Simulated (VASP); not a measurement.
## Geometry relaxation of LaBi (part 2 of 2)

The same run, continued: LaBi (2 atoms in the cell); Kohn-Sham DFT of a periodic cell, PBEsol, VASP PAW PBE potentials, recommended, release 54, no spin polarisation (VASP 6.6.1); cutoff 250 eV, 7×7×7 k-mesh, methfessel-paxton of 0.1 eV. The structure derives from an entry of the Crystallography Open Database. Some settings of this run were made unusual or wrong on purpose.

Geometry of the input (Å; fractional positions):
```
0.0000  3.2825  3.2825
3.2825  0.0000  3.2825
3.2825  3.2825  0.0000
Bi 0.5104  0.5053  0.4868
La -0.0124  0.0048  0.0043
```

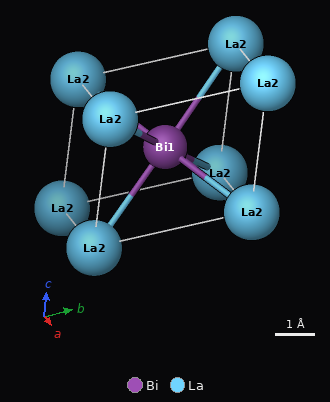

*The geometry at step 2 of the log (ball-and-stick view of the cell of the calculation, seen slightly off an axis; atoms are numbered from 1 in the order of the input).*

Parts of OUTCAR, continued:
```
   k-points           NKPTS =    172   k-points in BZ     NKDIM =    172   number of bands    NBANDS=     17
   number of dos      NEDOS =    301   number of ions     NIONS =      2
   total plane-waves  NPLWV =   5832
   dimension x,y,z NGX =    18 NGY =   18 NGZ =   18
   dimension x,y,z NGXF=    28 NGYF=   28 NGZF=   28
   ions per type =               1   1
   NGX,Y,Z   is equivalent  to a cutoff of   6.45,  6.45,  6.45 a.u.
   NGXF,Y,Z  is equivalent  to a cutoff of  10.03, 10.03, 10.03 a.u.
 SYSTEM =  unknown system
   PREC   = low       normal or accurate (medium, high low for compatibility)
   ISTART =      0    job   : 0-new  1-cont  2-samecut
   ICHARG =      2    charge: 1-file 2-atom 10-const
   ISPIN  =      1    spin polarized calculation?
   LNONCOLLINEAR =      F non collinear calculations
   LSORBIT =      F    spin-orbit coupling
   LASPH  =      T    aspherical Exc in radial PAW
   ENCUT  =  250.0 eV  18.37 Ry    4.29 a.u.   5.98  5.98  5.98*2*pi/ulx,y,z
   NELM   =     98;   NELMIN=  2; NELMDL= -5     # of ELM steps
   EDIFF  = 0.1E-05   stopping-criterion for ELM
   LREAL  =      F    real-space projection
   EDIFFG = -.1E-01   stopping-criterion for IOM
   NSW    =     30    number of steps for IOM
   IBRION =      2    ionic relax: 0-MD 1-quasi-New 2-CG
   NFREE  =      1    steps in history (QN), initial steepest desc. (CG)
   ISIF   =      2    stress and relaxation
   ISYM   =      2    0-nonsym 1-usesym 2-fastsym
   POTIM  = 0.5000    time-step for ionic-motion
   TEBEG  =    0.0;   TEEND  =   0.0 temperature during run
   PSTRESS=    0.0 pullay stress
   NELECT =      26.0000    total number of electrons
   NUPDOWN=      -1.0000    fix difference up-down
   EMIN   =  10.00;   EMAX   =-10.00  energy-range for DOS
   EFERMI =   0.00;   METHOD = LEGACY
   ISMEAR =     1;   SIGMA  =   0.10  broadening in eV -4-tet -1-fermi 0-gaus
   EFERMI_NEDOS =   21; number of points for ismear=-14 and -15
   IALGO  =     68    algorithm
   IMIX   =      4    mixing-type and parameters
     AMIX     =   0.40;   BMIX     =  1.00
     AMIX_MAG =   1.60;   BMIX_MAG =  1.00
  volume/ion in A,a.u.               =      35.37       238.68
  Fermi-wavevector in a.u.,A,eV,Ry     =   1.172694  2.216070 18.710871  1.375210
  Thomas-Fermi vector in A             =   2.309118
   LORBIT       =      0    0 simple, 1 ext, 2 COOP (PROOUT), +10 PAW based schemes
   GGA     = PS    functional components
   LHFCALC =     F    Hartree Fock is set to
   AEXX    =    0.0000 exact exchange contribution
   IVDW    =     0    specifies the selected vdW correction
   LEPSILON=     F    determine dielectric tensor
   LRPA    =     F    only Hartree local field effects (RPA)
 conjugate gradient relaxation of ions
 non-spin polarized calculation
 RMM-DIIS sequential band-by-band and
 Methfessel and Paxton  Order N= 1 SIGMA  =   0.10
  energy-cutoff  :      250.00
  volume of cell :       70.74
 maximum number of plane-waves:       644
   NGX = 11   NGY = 11   NGZ = 11

--------------------------------------- Ionic step        1  -------------------------------------------

 number of electron      25.9999999 magnetization

 Free energy of the ion-electron system (eV)
  ---------------------------------------------------
  ext. energy  EPLUGINS =         0.00000000
  ---------------------------------------------------
  free energy    TOTEN  =       -11.77007995 eV

  energy without entropy =      -11.76988615  energy(sigma->0) =      -11.77001535

------------------------ aborting loop because EDIFF is reached ----------------------------------------

  FORCE on cell =-STRESS in cart. coord.  units (eV):
  Direction    XX          YY          ZZ          XY          YZ          ZX
  --------------------------------------------------------------------------------------
  -------------------------------------------------------------------------------------
  Total       -0.1557954     -0.2217606     -0.0850697      0.0189406     -0.0075677      0.0498661
  in kB       -3.5287512     -5.0228574     -1.9268212      0.4290022     -0.1714066      1.1294631
  external PRESSURE =      -3.4928100 kB  Pullay stress =       0.0000000 kB

 VOLUME and BASIS-vectors are now :
 -----------------------------------------------------------------------------
  energy-cutoff  :      250.00
  volume of cell :       70.74
      direct lattice vectors                 reciprocal lattice vectors
     0.000000000  3.282500000  3.282500000    -0.152322925  0.152322925  0.152322925
     3.282500000  0.000000000  3.282500000     0.152322925 -0.152322925  0.152322925
     3.282500000  3.282500000  0.000000000     0.152322925  0.152322925 -0.152322925

 POSITION                                       TOTAL-FORCE (eV/Angst)
 -----------------------------------------------------------------------------------
      3.25652      3.27341      3.33401         0.190274     -0.057858     -0.251558
      0.02983      3.25604      3.25749        -0.190274      0.057858      0.251558
 -----------------------------------------------------------------------------------
    total drift:                                0.012375     -0.001373     -0.000905

  FREE ENERGIE OF THE ION-ELECTRON SYSTEM (eV)
  ---------------------------------------------------
  free  energy   TOTEN  =       -11.7700799525 eV

  energy  without entropy=      -11.7698861467  energy(sigma->0) =      -11.77001535

--------------------------------------- Ionic step        2  -------------------------------------------

 number of electron      26.0000015 magnetization

------------------------ aborting loop because EDIFF is reached ----------------------------------------

  FORCE on cell =-STRESS in cart. coord.  units (eV):
  Direction    XX          YY          ZZ          XY          YZ          ZX
  --------------------------------------------------------------------------------------
  -------------------------------------------------------------------------------------
  Total       -0.1635332     -0.2056210     -0.1130736      0.0162243     -0.0031916      0.0350646
  in kB       -3.7040114     -4.6572971     -2.5611074      0.3674785     -0.0722902      0.7942099
  external PRESSURE =      -3.6408053 kB  Pullay stress =       0.0000000 kB

 VOLUME and BASIS-vectors are now :
 -----------------------------------------------------------------------------
  energy-cutoff  :      250.00
  volume of cell :       70.74
      direct lattice vectors                 reciprocal lattice vectors
     0.000000000  3.282500000  3.282500000    -0.152322925  0.152322925  0.152322925
     3.282500000  0.000000000  3.282500000     0.152322925 -0.152322925  0.152322925
     3.282500000  3.282500000  0.000000000     0.152322925  0.152322925 -0.152322925

 POSITION                                       TOTAL-FORCE (eV/Angst)
 -----------------------------------------------------------------------------------
      3.25652      3.27341      3.33401         0.161681     -0.049521     -0.213077
      0.02066      3.25883      3.26962        -0.161681      0.049521      0.213077
 -----------------------------------------------------------------------------------
    total drift:                                0.010240     -0.000661     -0.000743

  FREE ENERGIE OF THE ION-ELECTRON SYSTEM (eV)
  ---------------------------------------------------
  free  energy   TOTEN  =       -11.7748194428 eV

  energy  without entropy=      -11.7743318865  energy(sigma->0) =      -11.77465692

--------------------------------------- Ionic step        3  -------------------------------------------

 number of electron      26.0000021 magnetization

------------------------ aborting loop because EDIFF is reached ----------------------------------------

  FORCE on cell =-STRESS in cart. coord.  units (eV):
  Direction    XX          YY          ZZ          XY          YZ          ZX
  --------------------------------------------------------------------------------------
  -------------------------------------------------------------------------------------
  Total       -0.1990621     -0.2077501     -0.1848947      0.0113084      0.0048103      0.0053448
  in kB       -4.5087380     -4.7055192     -4.1878464      0.2561345      0.1089529      0.1210599
  external PRESSURE =      -4.4673679 kB  Pullay stress =       0.0000000 kB

 VOLUME and BASIS-vectors are now :
 -----------------------------------------------------------------------------
  energy-cutoff  :      250.00
  volume of cell :       70.74
      direct lattice vectors                 reciprocal lattice vectors
     0.000000000  3.282500000  3.282500000    -0.152322925  0.152322925  0.152322925
     3.282500000  0.000000000  3.282500000     0.152322925 -0.152322925  0.152322925
     3.282500000  3.282500000  0.000000000     0.152322925  0.152322925 -0.152322925

 POSITION                                       TOTAL-FORCE (eV/Angst)
 -----------------------------------------------------------------------------------
      3.25652      3.27341      3.33401         0.072492     -0.022314     -0.099597
      3.27562      3.26720      0.02353        -0.072492      0.022314      0.099597
 -----------------------------------------------------------------------------------
    total drift:                                0.009940      0.000305     -0.000581

  FREE ENERGIE OF THE ION-ELECTRON SYSTEM (eV)
  ---------------------------------------------------
  free  energy   TOTEN  =       -11.7844390814 eV

  energy  without entropy=      -11.7839729443  energy(sigma->0) =      -11.78428370

--------------------------------------- Ionic step        4  -------------------------------------------

 number of electron      26.0000001 magnetization

------------------------ aborting loop because EDIFF is reached ----------------------------------------

  FORCE on cell =-STRESS in cart. coord.  units (eV):
  Direction    XX          YY          ZZ          XY          YZ          ZX
  --------------------------------------------------------------------------------------
  -------------------------------------------------------------------------------------
  Total       -0.1797008     -0.2054426     -0.1578623      0.0140797      0.0019362      0.0165937
  in kB       -4.0702052     -4.6532556     -3.5755670      0.3189044      0.0438537      0.3758458
  external PRESSURE =      -4.0996759 kB  Pullay stress =       0.0000000 kB

 VOLUME and BASIS-vectors are now :
 -----------------------------------------------------------------------------
  energy-cutoff  :      250.00
  volume of cell :       70.74
      direct lattice vectors                 reciprocal lattice vectors
     0.000000000  3.282500000  3.282500000    -0.152322925  0.152322925  0.152322925
     3.282500000  0.000000000  3.282500000     0.152322925 -0.152322925  0.152322925
     3.282500000  3.282500000  0.000000000     0.152322925  0.152322925 -0.152322925

 POSITION                                       TOTAL-FORCE (eV/Angst)
 -----------------------------------------------------------------------------------
      3.25652      3.27341      3.33401        -0.135727      0.041008      0.171545
      3.22054      3.28395      0.09635         0.135727     -0.041008     -0.171545
 -----------------------------------------------------------------------------------
    total drift:                                0.015727     -0.000275     -0.001484

  FREE ENERGIE OF THE ION-ELECTRON SYSTEM (eV)
  ---------------------------------------------------
  free  energy   TOTEN  =       -11.7803953447 eV

  energy  without entropy=      -11.7797678848  energy(sigma->0) =      -11.78018619

--------------------------------------- Ionic step        5  -------------------------------------------

 number of electron      25.9999995 magnetization

 Free energy of the ion-electron system (eV)
  ---------------------------------------------------
  ext. energy  EPLUGINS =         0.00000000
  ---------------------------------------------------
  free energy    TOTEN  =       -11.78676572 eV

  energy without entropy =      -11.78633935  energy(sigma->0) =      -11.78662360

 E-fermi :   6.7262     XC(G=0):  -9.7234     alpha+bet :-13.5527

 val. band max:        6.6975519926   @ k =   0.1429   0.1429   0.0000
 cond. band min:       6.9399314532   @ k =   0.2857   0.2857   0.0000
 fundamental gap:      0.2423794606
 Fermi energy:         6.7262284077

 k-point     1 :       0.0000    0.0000    0.0000
  band No.  band energies     occupation
      1     -25.8854      2.00000
      2     -14.7878      2.00000
      3     -14.7876      2.00000
      4     -14.7354      2.00000
      5     -14.7353      2.00000
      6     -14.7349      2.00000
      7      -9.5054      2.00000
      8      -9.5053      2.00000
      9      -9.5053      2.00000
     10      -3.6959      2.00000
     11       7.0776     -0.00001
     12       7.0779     -0.00001
     13       7.0779     -0.00001
     14       8.0118     -0.00000
     15       8.0118     -0.00000
     16       8.0118     -0.00000
     17       8.6505     -0.00000

 k-point     2 :       0.1429    0.0000    0.0000
  band No.  band energies     occupation
      1     -25.8822      2.00000
      2     -14.7918      2.00000
      3     -14.7916      2.00000
      4     -14.7352      2.00000
      5     -14.7342      2.00000
      6     -14.7338      2.00000
      7      -9.5768      2.00000
      8      -9.4983      2.00000
      9      -9.4982      2.00000
     10      -3.5097      2.00000
     11       5.9396      2.00000
     12       6.4635      2.00129
     13       6.4636      2.00129
     14       8.0468     -0.00000
     15       8.2245     -0.00000
     16       8.2246     -0.00000
     17       8.8558      0.00000

 k-point     3 :       0.0000    0.1429    0.0000
  band No.  band energies     occupation
      1     -25.8822      2.00000
      2     -14.7918      2.00000
      3     -14.7916      2.00000
      4     -14.7352      2.00000
      5     -14.7343      2.00000
      6     -14.7339      2.00000
      7      -9.5768      2.00000
      8      -9.4983      2.00000
      9      -9.4983      2.00000
     10      -3.5097      2.00000
     11       5.9396      2.00000
     12       6.4635      2.00129
     13       6.4636      2.00129
     14       8.0468     -0.00000
     15       8.2245     -0.00000
     16       8.2246     -0.00000
     17       8.9911      0.00000

 k-point     4 :       0.0000    0.0000    0.1429
  band No.  band energies     occupation
      1     -25.8822      2.00000
      2     -14.7919      2.00000
      3     -14.7916      2.00000
      4     -14.7353      2.00000
      5     -14.7342      2.00000
      6     -14.7338      2.00000
      7      -9.5768      2.00000
      8      -9.4983      2.00000
      9      -9.4982      2.00000
     10      -3.5097      2.00000
     11       5.9396      2.00000
     12       6.4635      2.00129
     13       6.4636      2.00129
     14       8.0468     -0.00000
     15       8.2245     -0.00000
     16       8.2246     -0.00000
     17       8.8431      0.00000

 k-point     5 :       0.1429    0.1429    0.1429
  band No.  band energies     occupation
      1     -25.8822      2.00000
      2     -14.7918      2.00000
      3     -14.7916      2.00000
      4     -14.7348      2.00000
      5     -14.7343      2.00000
      6     -14.7343      2.00000
      7      -9.5767      2.00000
      8      -9.4983      2.00000
      9      -9.4983      2.00000
     10      -3.5097      2.00000
     11       5.9396      2.00000
     12       6.4637      2.00130
     13       6.4637      2.00130
     14       8.0466     -0.00000
     15       8.2244     -0.00000
     16       8.2245     -0.00000
     17       8.8220      0.00000

 [... the levels of 18 k-points are left out ...]

 k-point    24 :       0.2857    0.2857    0.1429
  band No.  band energies     occupation
      1     -25.8758      2.00000
      2     -14.8010      2.00000
      3     -14.7902      2.00000
      4     -14.7359      2.00000
      5     -14.7313      2.00000
      6     -14.7308      2.00000
      7      -9.6659      2.00000
      8      -9.5241      2.00000
      9      -9.5031      2.00000
     10      -3.1921      2.00000
     11       4.6524      2.00000
     12       5.9272      2.00000
     13       6.1728      2.00000
     14       7.6703     -0.00000
     15       8.6613     -0.00000
     16       8.7207     -0.00000
     17       8.9063      0.00000

 [... further k-points ...]

------------------------ aborting loop because EDIFF is reached ----------------------------------------

  FORCE on cell =-STRESS in cart. coord.  units (eV):
  Direction    XX          YY          ZZ          XY          YZ          ZX
  --------------------------------------------------------------------------------------
  -------------------------------------------------------------------------------------
  Total       -0.2053882     -0.2060273     -0.2019871      0.0104584      0.0061496     -0.0015489
  in kB       -4.6520228     -4.6664997     -4.5749889      0.2368827      0.1392876     -0.0350816
  external PRESSURE =      -4.6311705 kB  Pullay stress =       0.0000000 kB

 VOLUME and BASIS-vectors are now :
 -----------------------------------------------------------------------------
  energy-cutoff  :      250.00
  volume of cell :       70.74
      direct lattice vectors                 reciprocal lattice vectors
     0.000000000  3.282500000  3.282500000    -0.152322925  0.152322925  0.152322925
     3.282500000  0.000000000  3.282500000     0.152322925 -0.152322925  0.152322925
     3.282500000  3.282500000  0.000000000     0.152322925  0.152322925 -0.152322925

 POSITION                                       TOTAL-FORCE (eV/Angst)
 -----------------------------------------------------------------------------------
      3.25652      3.27341      3.33401         0.002226     -0.000846     -0.008994
      3.25579      3.27323      0.04975        -0.002226      0.000846      0.008994
 -----------------------------------------------------------------------------------
    total drift:                               -0.002518      0.003989      0.019897

  FREE ENERGIE OF THE ION-ELECTRON SYSTEM (eV)
  ---------------------------------------------------
  free  energy   TOTEN  =       -11.7867657245 eV

  energy  without entropy=      -11.7863393512  energy(sigma->0) =      -11.78662360

 reached required accuracy - stopping structural energy minimisation
```

CONTCAR:
```
LaBi
   1.00000000000000
     0.0000000000000000    3.2825000000000002    3.2825000000000002
     3.2825000000000002    0.0000000000000000    3.2825000000000002
     3.2825000000000002    3.2825000000000002    0.0000000000000000
  Bi              La
     1     1
Selective dynamics
Direct
     0.5104180000000014    0.5052730000000025    0.4868129999999979   F   F   F
     0.0102346970006383    0.0049200615016193    0.9869424610881753   T   T   T

  0.00000000E+00  0.00000000E+00  0.00000000E+00
  0.00000000E+00  0.00000000E+00  0.00000000E+00
```

Trajectory as extended XYZ (Å, eV, eV/Å), 5 frames, from step=0 to step=4:
```
2
Lattice="0.0000 3.2825 3.2825 3.2825 0.0000 3.2825 3.2825 3.2825 0.0000" Properties=species:S:1:pos:R:3:forces:R:3 step=0 energy=-11.77008
Bi    3.2565    3.2734    3.3340    0.1903  -0.0579  -0.2516
La    0.0298    3.2560    3.2575   -0.1903   0.0579   0.2516
2
Lattice="0.0000 3.2825 3.2825 3.2825 0.0000 3.2825 3.2825 3.2825 0.0000" Properties=species:S:1:pos:R:3:forces:R:3 step=1 energy=-11.77482
Bi    3.2565    3.2734    3.3340    0.1617  -0.0495  -0.2131
La    0.0207    3.2588    3.2696   -0.1617   0.0495   0.2131
2
Lattice="0.0000 3.2825 3.2825 3.2825 0.0000 3.2825 3.2825 3.2825 0.0000" Properties=species:S:1:pos:R:3:forces:R:3 step=2 energy=-11.78444
Bi    3.2565    3.2734    3.3340    0.0725  -0.0223  -0.0996
La    3.2756    3.2672    0.0235   -0.0725   0.0223   0.0996
2
Lattice="0.0000 3.2825 3.2825 3.2825 0.0000 3.2825 3.2825 3.2825 0.0000" Properties=species:S:1:pos:R:3:forces:R:3 step=3 energy=-11.78040
Bi    3.2565    3.2734    3.3340   -0.1357   0.0410   0.1715
La    3.2205    3.2840    0.0963    0.1357  -0.0410  -0.1715
2
Lattice="0.0000 3.2825 3.2825 3.2825 0.0000 3.2825 3.2825 3.2825 0.0000" Properties=species:S:1:pos:R:3:forces:R:3 step=4 energy=-11.78677
Bi    3.2565    3.2734    3.3340    0.0022  -0.0008  -0.0090
La    3.2558    3.2732    0.0497   -0.0022   0.0008   0.0090
```

What the run reported:

- outcome: converged
- space group (tolerance 0.01 Å): P1 (1) → Fm-3m (225)
- electrons treated: 26
- free energy: −11.7868 eV
- Fermi energy: 6.726 eV
- gap on the k-point mesh: none (metallic)
- pressure: −0.46 GPa
- final volume: 70.74 Å³
- largest force (length of the vector) at the end, held atoms and coordinates included: 0.009 eV/Å
- final cell: a = 4.642 Å, b = 4.642 Å, c = 4.642 Å, α = 60.00°, β = 60.00°, γ = 60.00°

What went wrong:

Some settings of this run were drawn to be unusual or wrong (NELM set to 98; NSW set to 30; ENCUT set to 250; PREC set to Low). It converged; results that depend on the unusual settings are not reference values.

Hardware used: one MPI rank of Intel Xeon Platinum 8488C (Sapphire Rapids). The host was shared with other jobs.
